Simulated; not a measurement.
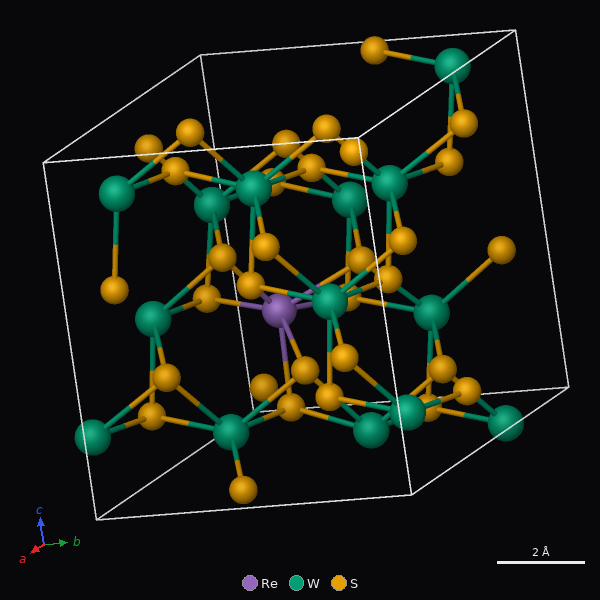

An orthographic ball-and-stick view of the structure, slightly off an axis. Atoms at the boundary of the supercell (the box) are drawn once for each face, edge or corner they touch. The host is WS2, in a cell of 39 sites, and the cell carries a charge of -1.

Q: What defect is present?

A: Rhenium on a tungsten site (a substitutional impurity). It is bonded to six S in a distorted trigonal prismatic arrangement at about 2.4 Å. Not all metal-metal contacts are counted.

All computed values are from DFT PBE, scalar-relativistic, plane waves, PAW. Settings: a 420 eV plane-wave basis, a 2×2×2 k-point grid, Gaussian smearing of 0.01 eV, collinear spins.

Q: Does the cell have a net magnetic moment?

A: No net moment.

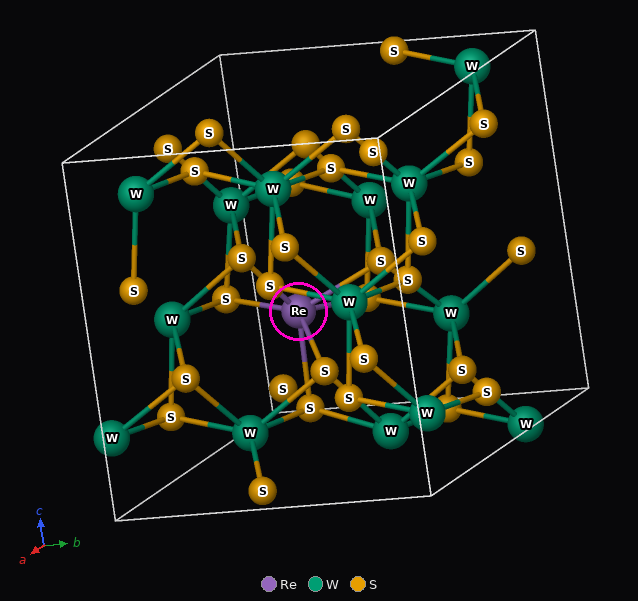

The same cell with a ring at the defect's site.

The atoms were relaxed in the host's cell with DFT PBE, scalar-relativistic, plane waves, PAW.

Cost: the PBE relaxation behind this (39 atoms in its input) needed 3.2 min of wall time on 4 threads of AMD EPYC 9R45 (Zen 5), with a peak memory of 3.8 GiB. The machine was shared, so the time is rough. The program was a development build.
